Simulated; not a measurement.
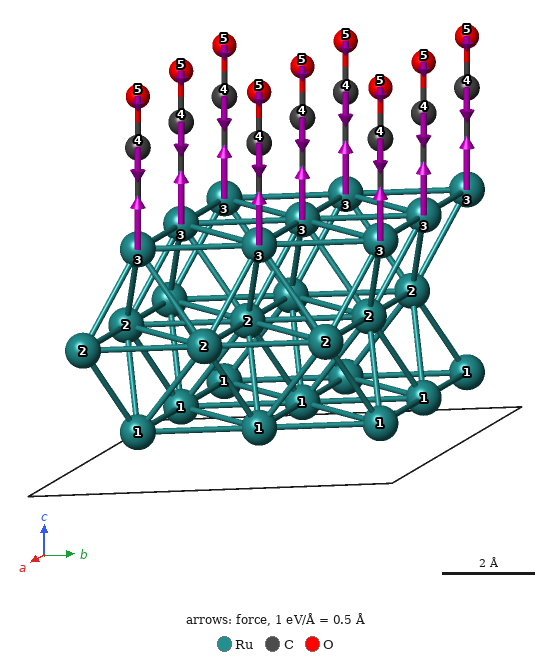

Starting geometry of a slab of composition Ru$_{3}$CO with the computed forces as purple arrows. The picture is a ball-and-stick view of the 3 × 3 repeat of the cell, outlined in the plane, without the vacuum, seen slightly off an axis.

1 atoms are held fixed.

These are results of an electronic-structure code, DFT PBEsol, scalar-relativistic, plane waves, PAW; settings changed, not measurements.

Input
```yaml
crystal:
  lattice:
    - [2.6895239998, 0.0, 0.0]
    - [-1.3447619999, 2.3291961079, 0.0]
    - [0.0, 0.0, 24.4019209521]
  atoms:
    - { symbol: Ru, position: [0.3333333333, 0.6666666667, 0.3483332323] }
    - { symbol: Ru, position: [0.6666666667, 0.3333333333, 0.4323940769] }
    - { symbol: Ru, position: [0.3333333333, 0.6666666667, 0.5164524105] }
    - { symbol: C, position: [0.3333333333, 0.6666666667, 0.6098876775] }
    - { symbol: O, position: [0.3333333333, 0.6666666667, 0.6570151148] }
kpoints:
  mp_grid: { grid: [12, 12, 1] }
hamiltonian:
  xc: pbesol
scf:
  occupations: { method: gaussian, width: 0.1 }
  lower_state_search: "off"
  mixing: { algorithm: anderson, beta: 0.9, ndim: 2 }
output:
  forces: true
  eigenvalues: true
relax:
  adjacent_minimum: "off"
  f_tol: 0.03
  max_steps: 70
  constraints: [{ sites: [0] }]
efield:
  axis: 3
  dipole_correction: true
  ramp_width: 0.04
accuracy: high
```

Run as
```bash
dft run input.yaml --threads 1 --pin off --max-ram 2560MiB --backend cpu --events-out ev --progress --plain --runs-dir out
```

What follows when this structure is relaxed?

It isn't relaxed: the largest force vector, on Ru3, is 2.44 eV/Å. The final displacements follow the starting forces only in part (cosine between the two patterns 0.71). The largest moves, 0.30 Å, are those of C4 and O5. O5 goes along the normal (−c). Largest moves by element: O 0.30 Å, C 0.30 Å, Ru 0.10 Å. The cell stays as it was. Some distances before and after: Ru3–C4 2.280 → 1.886 Å, Ru2–Ru3 2.573 → 2.643 Å, Ru1–Ru2 2.573 → 2.579 Å. After 4 accepted moves (5 points after the start) the energy has fallen by 0.689 eV per cell of the calculation. The largest force component goes from 2.4 to 0.011 eV/Å. The line search rejected the trial step at point 2 of the run, counted from 0.

The run behind this (5 atoms in its input) took 52 s (wall time) on one thread of Intel Xeon Platinum 8488C (Sapphire Rapids), with a peak memory of 0.46 GiB. The host was shared, and the program was a development build.
